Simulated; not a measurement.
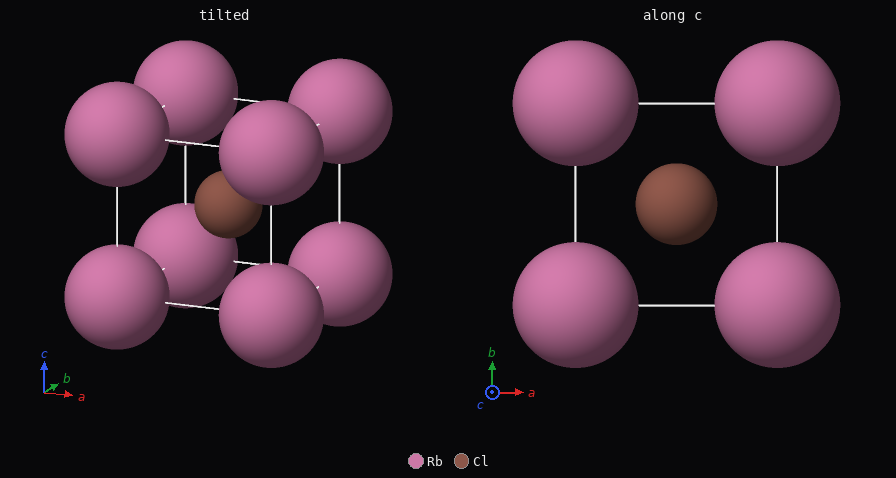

The crystal in a spheres-only representation, seen slightly off an axis and along the c axis. The simulation cell is outlined; an atom on or near a face, edge or corner is repeated at each equivalent position.

Input file:
```yaml
crystal:
  lattice:
    - [3.2387897438, 0.0, 0.0]
    - [0.0, 3.2387897438, 0.0]
    - [0.0, 0.0, 3.2387897438]
  atoms:
    - { symbol: Rb, position: [0.0, 0.0, 0.0] }
    - { symbol: Cl, position: [0.5, 0.5, 0.5] }
basis:
  ecutwfc: 420
kpoints:
  mp_grid: { grid: [6, 6, 6] }
hamiltonian:
  xc: lda
scf:
  occupations: { method: fixed }
output:
  eigenvalues: true
phonons:
  method: dfpt
  dielectric: true
  rigid_motions: translations
  eigenvectors: true
```

Electronic-structure method: unnamed code, DFT LDA, scalar-relativistic, plane waves, PAW. Parameters: a kinetic-energy cutoff of 420 eV, a 6×6×6 grid in reciprocal space, no spin polarisation.

**Classify it as metallic or gapped, with the value.**

An insulator at this level, with a gap of 4.19 eV on the k-mesh (the true edges may lie between mesh points, so the gap can be somewhat smaller).

**Estimate ε∞.**

ε∞ averages 4.0.

The structure was taken from a structure listed in the Materials Project. The cell was then strained or its atoms displaced on purpose. It was run through an electronic-structure code as a DFT input.

Run time: the LDA phonon run behind this took 9.5 s on one thread (processor not recorded). The program was a development build.
